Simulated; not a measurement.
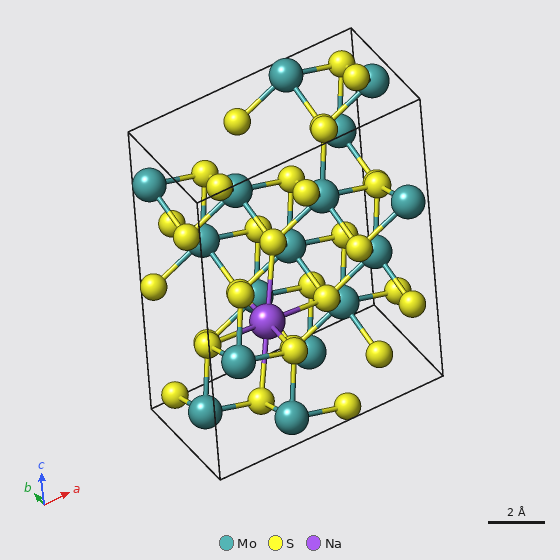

The figure gives a ball-and-stick picture of the atoms, viewed slightly off an axis. Lines trace the edges of the supercell. The host is MoS₂, in a cell of 39 sites, and the cell carries a charge of +1.

Q: How does this supercell depart from the perfect host?

A: An interstitial sodium atom. It is bonded to six S at about 2.8 Å. Some metal-metal contacts may not be counted.

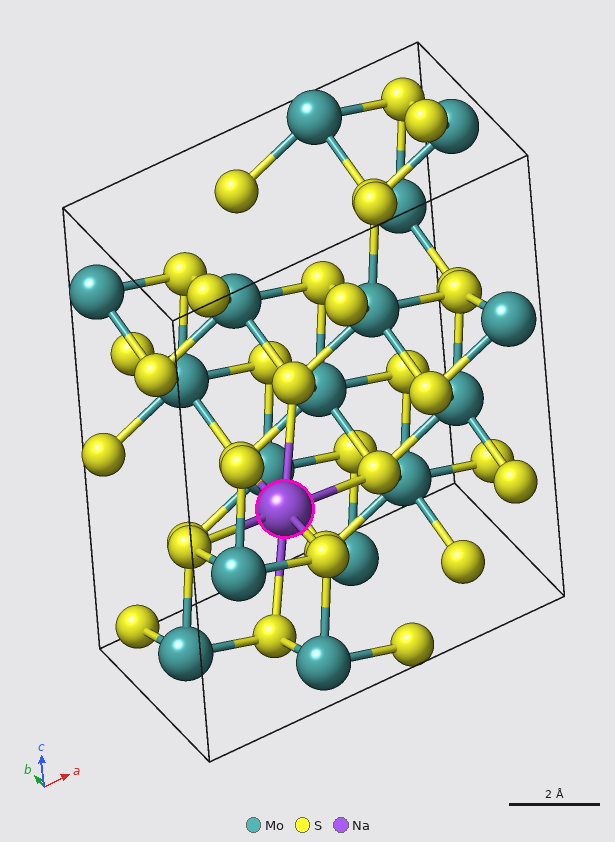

The same cell with a ring at the defect's site.

The atoms were relaxed in the host's cell with DFT PBE, scalar-relativistic, plane waves, PAW.

Timing: the PBE relaxation behind this (40 atoms in its input) took 79 s of wall time on 4 threads of Intel Xeon Platinum 8488C (Sapphire Rapids), with a peak memory of 3.4 GiB. The machine was shared, and the program was a development build.
